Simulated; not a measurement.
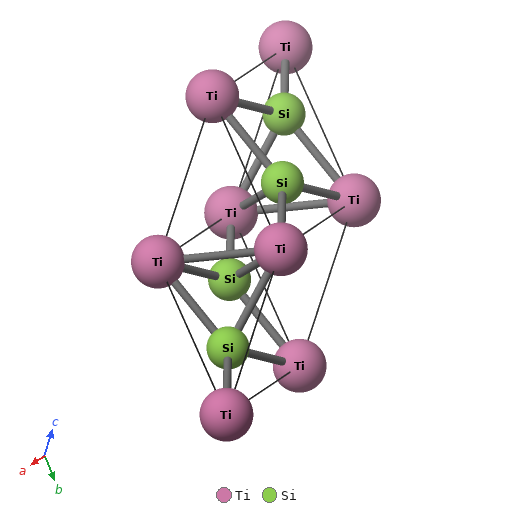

System: TiSi₂, space group Immm (No. 71). The picture shows the cell.

Structure:
```xyz
3
Lattice="-1.4670 1.6943 4.1675 1.4670 -1.6943 4.1675 1.4670 1.6943 -4.1675" Properties=species:S:1:pos:R:3 pbc="T T T"
Ti    0.0000    0.0000    0.0000
Si    0.0000    0.0000    2.7537
Si    0.0000    0.0000    5.5812
```

Calculation: deformation of a crystal at fixed volume, lengths along the axis scaled against those across it, fractional coordinates fixed, by plane-wave density functional theory with PAW datasets, free energies less that of the undisturbed cell, pressure positive in compression; scalar-relativistic. Level: PBEsol, no spin polarisation.

- wave cutoff: 420 eV
- k mesh: 24×24×24
- occupations: Gaussian
- smearing width: 0.15 eV
- k shift: (0, 0, 0) (mesh steps)
- start: relaxed
- path: axial
- axis direction: (0, 0, 1) (Cartesian unit vector)

Predict the energy change and pressure against relative axial ratio. The relative axial ratio takes the values 0.85, 0.92, 0.96, 1.00, 1.05, 1.10, 1.20.

The energy change is 166 meV/atom at relative axial ratio 0.85 and 151 meV/atom at 1.20; the lowest computed point is at relative axial ratio 1.00 (0 meV/atom), and no other minimum shows. The pressure goes from 5.073 GPa at relative axial ratio 0.85 to 1.580 GPa at 1.20, not monotonically, with a low of −0.055 GPa at 1.05.

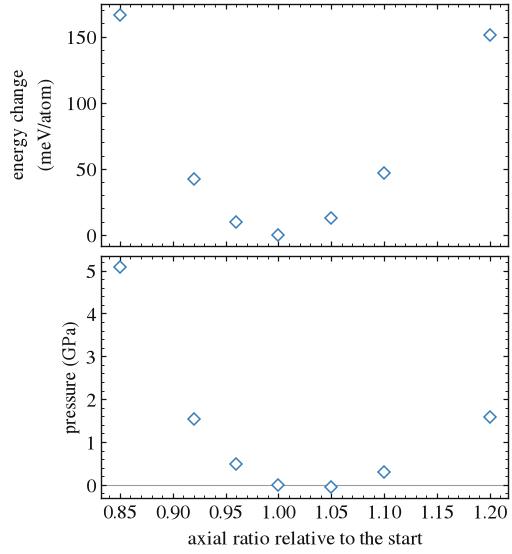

Keep in mind: the atomic fractions, and in a volume scan the shape, are frozen while scaling, which makes layered, chain and framework solids too stiff.

Time and hardware: 7 of the runs behind this (PBEsol single point; inputs of 3 atoms) took 65 s to 1.7 min of wall time each (median 71 s), on one thread of Arm Neoverse V1. Launch command: `dft run input.yaml --threads 1 --pin off --max-ram 2560MiB --backend cpu --events-out ev --progress --plain --runs-dir out`. The hosts were shared, so the times are rough. The program was a development build.
